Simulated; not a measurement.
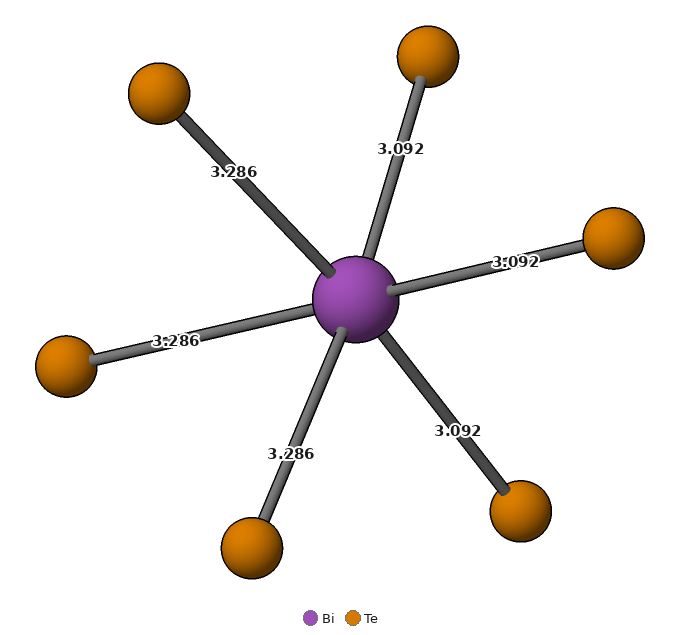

The surroundings of site Bi1 (at 0.667, 0.333, 0.936) in Bi2Te3 in space group R-3m, with bond lengths in Å.

Source of the atomic positions: the geometry relaxed with the program, DFT PBE, scalar-relativistic, plane waves, PAW.

```
CELL_PARAMETERS angstrom
4.44529 0.00000 0.00000
-2.22264 3.84973 0.00000
0.00000 0.00000 31.99487
ATOMIC_POSITIONS crystal
Bi 0.66667 0.33333 0.93586
Bi 0.66667 0.33333 0.73081
Te 0.00000 0.00000 0.78468
Te 0.00000 0.00000 0.00000
Te 0.33333 0.66667 0.88199
Bi 0.33333 0.66667 0.26919
Bi 0.33333 0.66667 0.06414
Te 0.66667 0.33333 0.11801
Te 0.66667 0.33333 0.33333
Te 0.00000 0.00000 0.21532
Bi 0.00000 0.00000 0.60252
Bi 0.00000 0.00000 0.39748
Te 0.33333 0.66667 0.45135
Te 0.33333 0.66667 0.66667
Te 0.66667 0.33333 0.54865
```

Bond valence s = exp((R0 − d)/b), R0 fitted to published crystal structures with b = 0.37 Å; R0 in Å: Bi3+–Te 2.884.

Calculate the bond-valence sum of Bi1 from the bonds drawn.

3 × 0.570 + 3 × 0.337 = 2.72 v.u., against a formal valence of 3: underbonded (bonds long for this ion) by 0.28.

And over the whole structure?

```csv
site,"x, y, z",formal valence,bond-valence sum,difference
Bi1,"0.667, 0.333, 0.936",+3,2.72,-0.28
Te1,"0.000, 0.000, 0.785",−2,1.71,-0.29
Te2,"0.000, 0.000, 0.000",−2,2.02,0.02
```

These sums include all anions within 5 Å. The global instability index (root mean square of the differences over all atoms) is 0.25 v.u.: above 0.2, which by the usual rule of thumb marks a strained structure, or a parameter that doesn't suit the bond. Cells relaxed with PBE tend to have slightly long bonds, which would lower such sums; a cell held at other lengths needn't follow.

A run of the PBE cell relaxation behind this (5 atoms in its input) needed 1.8 min of wall time on one thread of Arm Neoverse V2, with a peak memory of 0.54 GiB. Launch command: `dft run input.yaml --threads 1 --pin off --max-ram 2560MiB --backend cpu --events-out ev --progress --plain --runs-dir out`. The host was shared, and the program was a development build.
